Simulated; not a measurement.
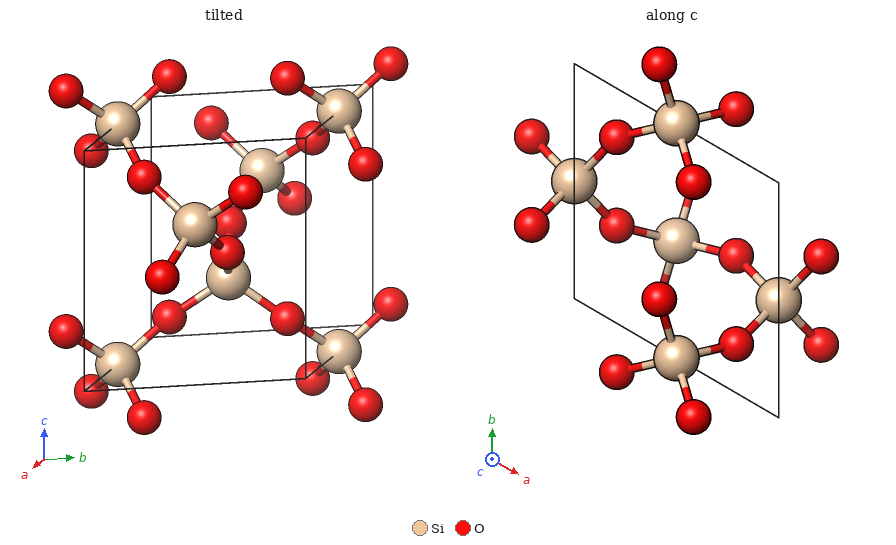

Ball-and-stick representation of a periodic structure, projected slightly off an axis and along the c axis. The unit cell is drawn as a box. A few atoms beyond the faces are included.

SiO₂, a = 5.16 Å, b = 5.12 Å, c = 5.58 Å, α = 90.00°, β = 90.00°, γ = 120.25°.

Computational set-up: DFT PBE, scalar-relativistic, plane waves, PAW, a plane-wave cutoff of 420 eV, a 6×6×4 grid in reciprocal space, Gaussian smearing of 0.05 eV, no spin polarisation.

What is the electronic character?

Answer. An insulator at this level, with a gap of 5.47 eV on the k-mesh (the true edges may lie between mesh points, so the gap can be somewhat smaller).

Under what pressure is the structure?

Answer. The computed pressure is -1.7 GPa (stretched: it would shrink). The stress isn't hydrostatic: its largest component is 2.8 GPa in size.

Source of the structure: a measured structure from the Crystallography Open Database. The cell was then strained or its atoms displaced on purpose. It went into a calculation with the program.

Time and hardware: the PBE single point behind this (9 atoms in its input) took 6.7 s of wall time on 2 threads of Arm Neoverse V1, with a peak memory of 0.39 GiB. The host was shared with other jobs. The program was a development build.
